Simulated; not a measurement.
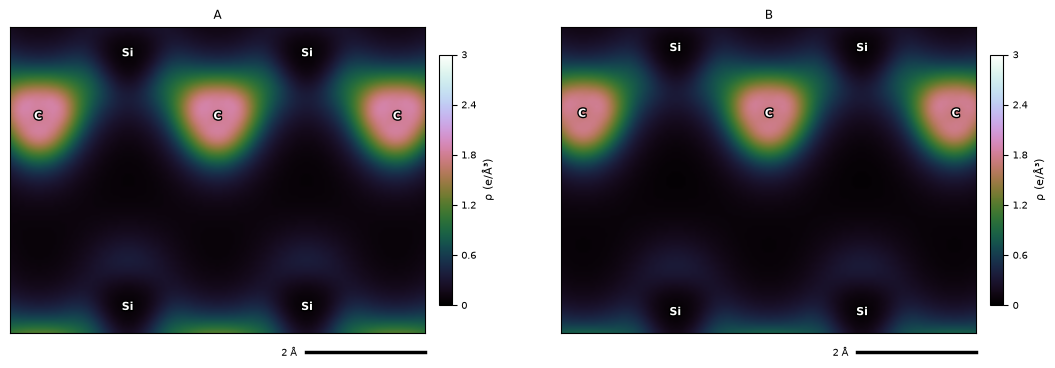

SiC. The valence electron density of two cells that differ in size, on the (011̄) plane of each (indices in the axes of the calculation cell), at one length scale and on one colour scale; one has 9.7 and the other 11.0 Å³ an atom.

Theory: Kohn-Sham DFT of a periodic cell, revPBE with D3(BJ), built-in PAW.

In a PAW calculation such maps are meaningful between the atoms, not at the nuclei.

The larger cell:

```xyz
2
Lattice="0.0000 2.2217 2.2217 2.2217 0.0000 2.2217 2.2217 2.2217 0.0000" Properties=species:S:1:pos:R:3 pbc="T T T"
Si    0.0000    0.0000    0.0000
C     3.3326    3.3326    3.3326
```

The smaller cell: a = 3.019 Å, b = 3.019 Å, c = 3.019 Å, α = 60.00°, β = 60.00°, γ = 60.00°.

Which is the denser cell? Describe the effect of the change.

Answer. Panel A is the smaller cell, by 11 % in volume. From the larger cell to the smaller, Si–C goes from 1.92 to 1.85 Å, and the density at its midpoint from 0.84 to 0.94 e/Å³; the pressure goes from −15 to 11 GPa; the Kohn–Sham gap goes from 1.4 eV to 1.3 eV.

Timing: of two timed runs behind this (revPBE+D3(BJ) single point; inputs of 2 atoms), the shorter took 0.66 s of wall time and the longer 0.77 s, on 2 threads of Intel Xeon at 2.6 GHz (Ice Lake). The hosts were shared, and the program was a development build.
